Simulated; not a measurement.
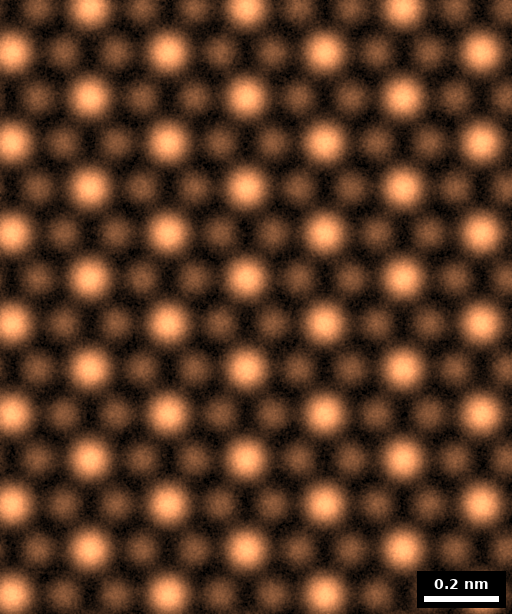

Integrated-DPC-like image of Co. Simulated as the projected potential of neutral atoms (B = 0.8 Å²) blurred by a 0.74 Å probe, the thin-sample limit of integrated differential phase contrast. The display is stretched by a gamma of 0.8; percentages refer to the linear signal. Shot noise was added.

Question: Measure the repeat of the pattern.

Answer: The pattern repeats on a hexagonal net with a repeat of 2.5 Å.

Question: What is the plane group of the image?

Answer: p6mm: sixfold points with mirror lines through them.

Question: How many columns does the smallest repeating cell hold, and how many levels of brightness?

Answer: 3 columns in the primitive cell of 5.3 Å², with 2 levels of brightness (about 100, 35 % of the brightest, counted from the darkest point).

The crystal is Co (P6_3/mmc, No. 194) seen along [001]. Structure: coordinates from a relaxation with the program, DFT r2SCAN, scalar-relativistic, plane waves, PAW.

Timing: the r2SCAN cell relaxation behind this (4 atoms in its input) needed 6.3 min of wall time on one thread (processor not recorded). The program was a development build.
